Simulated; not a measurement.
# Co₁₃O₁₄ (cell with a defect): what the fields show

```
CELL_PARAMETERS angstrom
-1.63663 4.72455 -5.28043
4.90990 -0.94491 -5.28043
-3.27327 -3.77964 -5.28043
ATOMIC_POSITIONS crystal
Co 0.42924 0.71394 0.85828
Co 0.86211 0.42866 0.71527
Co 0.28656 0.14697 0.57257
Co 0.71397 0.85597 0.43093
Co 0.14362 0.57133 0.29117
Co 0.57141 0.28691 0.14255
Co 0.00235 0.99845 0.99966
Co 0.35561 0.93230 0.21300
Co 0.78401 0.64032 0.07611
Co 0.21631 0.35222 0.93028
Co 0.64719 0.06882 0.78457
Co 0.06738 0.78600 0.64504
Co 0.50128 0.50116 0.49627
O 0.06915 0.35405 0.49816
O 0.48224 0.05312 0.33909
O 0.91034 0.76711 0.19681
O 0.33428 0.48340 0.05356
O 0.76824 0.19534 0.91086
O 0.19870 0.90923 0.76294
O 0.62448 0.61919 0.62760
O 0.55456 0.83941 0.98365
O 0.98385 0.55156 0.84715
O 0.41837 0.26857 0.69570
O 0.82752 0.95269 0.57661
O 0.26695 0.70333 0.41241
O 0.66794 0.43253 0.25650
O 0.14794 0.11228 0.09649
```

Hubbard U of 3.32 eV on Co d only; spin-polarised.

All numbers below come from DFT PBE+U, scalar-relativistic, plane waves, PAW.

The density is the valence pseudo-density of a PAW calculation; it isn't the true density close to the nuclei.

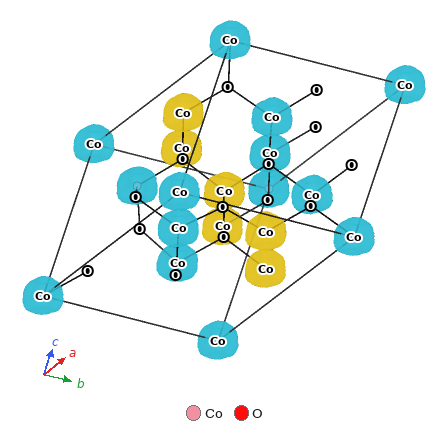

Figure 1. Isosurfaces of the spin density at +0.4 (yellow) and −0.4 e/Å³ (cyan), seen at an oblique angle. Sticks mark near contacts.

Q: Which atoms carry the moments, and with what signs?

A: The largest spin moments sit on Co: +2.3 μB (×6) and −2.4 μB (×7) in one cell of 27 atoms, with smaller moments on other sites: O (up to −0.14 μB). The cell of the calculation (27 atoms) carries 3.5 μB of net spin moment.

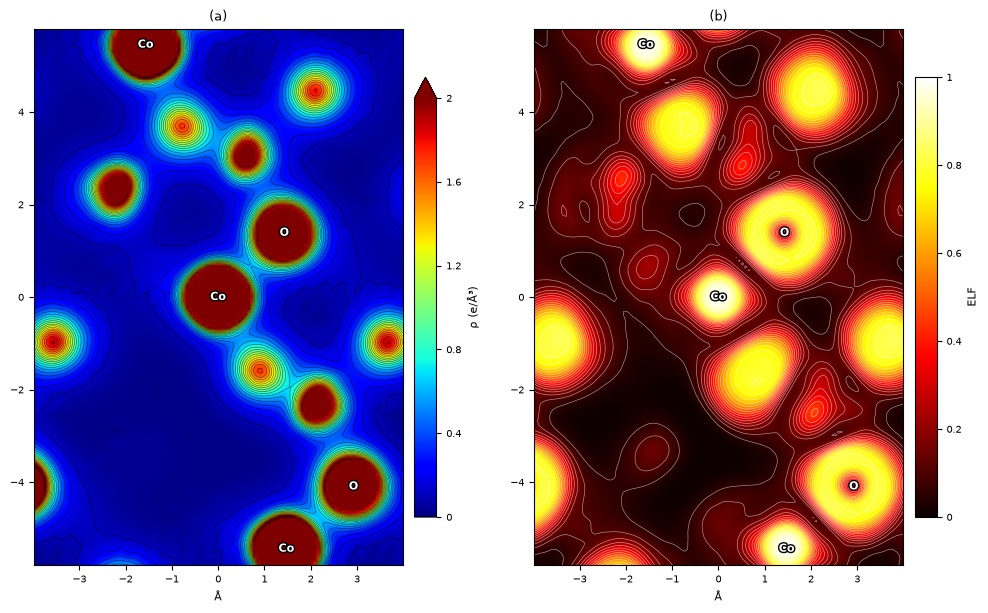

Figure 2. (a) valence pseudo-density; (b) electron localisation function on the (011̄) plane of the calculation cell.

Q: Read the bonding off the picture.

A: The section cuts through Co and O sites. Atoms just off the plane (Co, 0.6 Å away and O, 0.6 Å away) can leave unmarked features too. Co–O (1.99 Å): the density is about 0.6 e/Å³ at the midpoint; the ELF peaks at about 0.85 in the valence shell of O, 0.6 Å from its nucleus, and is about 0.15 at the midpoint (no shared electron pair shows on this line). Between the atoms the lowest density in this plane is 0.005 e/Å³. The features right at Co lie inside the PAW spheres, where the map follows smoothed inner orbitals and isn't to be read closely.

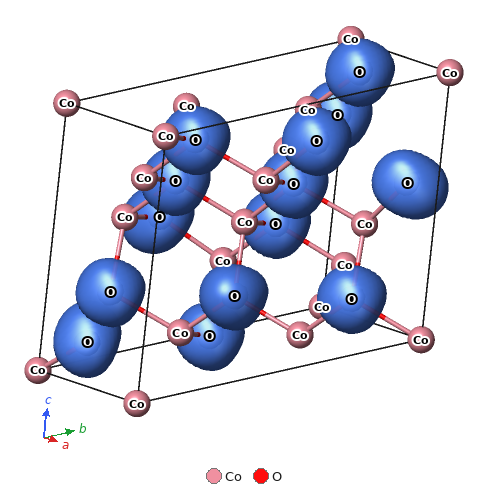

Figure 3. Isosurface of the electron localisation function at 0.65 (blue), seen slightly off an axis. Only the valence region is drawn (cores and ρ < 0.01 e/Å³ removed). Sticks mark near contacts.

Q: Identify the bonds, lone pairs and shells in this picture.

A: At this value the surface marks out 14 regions wrapped around O (the valence shell of each), counted in one cell of 27 atoms. Regions shared between cells count once.


Co–O (1.89 Å): the ELF peaks at about 0.85 in the valence shell of O, 0.6 Å from its nucleus, and is about 0.20 at the midpoint: no shared electron pair shows on this line. Co–O (1.97 Å): the ELF peaks at about 0.85 in the valence shell of O, 0.6 Å from its nucleus, and is about 0.20 at the midpoint: no shared electron pair shows on this line.

Q: Does the calculation make it a metal, or give it a gap?

A: It is gapless in this calculation (a metal or semimetal).

Cost: the PBE+U relaxation behind this (27 atoms in its input) took 18 min on 4 threads of Arm Neoverse N1, with a peak memory of 2.7 GiB. The command was `dft run input.yaml --threads 4 --pin off --max-ram 10240MiB --backend cpu --events-out ev --progress --plain --runs-dir out`. The host was shared with other jobs. The program was a development build.
